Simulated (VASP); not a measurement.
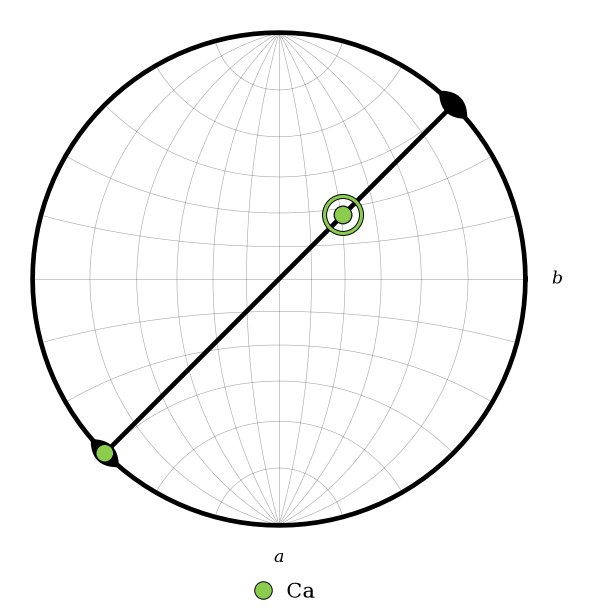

Directions from one chlorine atom at (0.198, 0.802, 1/2) to its bonded neighbours, in stereographic projection down c (filled: above the plane of the page or in it, open: below). Crystal: CaCl₂, coordinates from a relaxation with VASP Kohn-Sham DFT of a periodic cell, BLYP with D3(BJ), VASP PAW PBE potentials, recommended in VASP 6.6.1. Geometry calculated from the standardised cell; symmetry tolerance 0.002 Å.

Neighbours are counted up to 3.39 Å for Ca. The symmetry elements of the site are drawn in: heavy lines are mirror planes (a heavy rim: a mirror in the plane of the page); lens, triangle, square and hexagon are 2-, 3-, 4- and 6-fold axes, a lens in an open square is −4, a triangle in an open hexagon −6; thin dashed diameters join the ends of axes that lie in the page; a small open circle marks inversion.

```
Ca Cl
1.0
     6.33047    0.00000    0.00000
     0.00000    6.33047    0.00000
     0.00000    0.00000    4.16541
Ca Cl
2 4
Direct
  0.00000 0.00000 0.00000
  0.50000 0.50000 0.50000
  0.19772 0.80228 0.50000
  0.30228 0.30228 0.00000
  0.80228 0.19772 0.50000
  0.69772 0.69772 0.00000
```

**How many neighbours are there, and at what angles?**

3: 1 Ca at 2.71 Å, 2 Ca at 2.73 Å. Angles between bonds: 99° (1×), 130° (2×).

**What is the site's symmetry in the crystal?**

Point group mm2 (C2v), order 4: one twofold axis, two mirror planes. In P4₂/mnm, No. 136 this is Wyckoff position 4f.

Cost: the BLYP+D3(BJ) cell relaxation behind this (6 atoms in its input) took 17 min (wall time) on one MPI rank of Intel Xeon Platinum 8259CL (Skylake/Cascade Lake). Launch command: `mpirun -np 1 vasp_std > vasp.out`. The host was shared with other jobs.
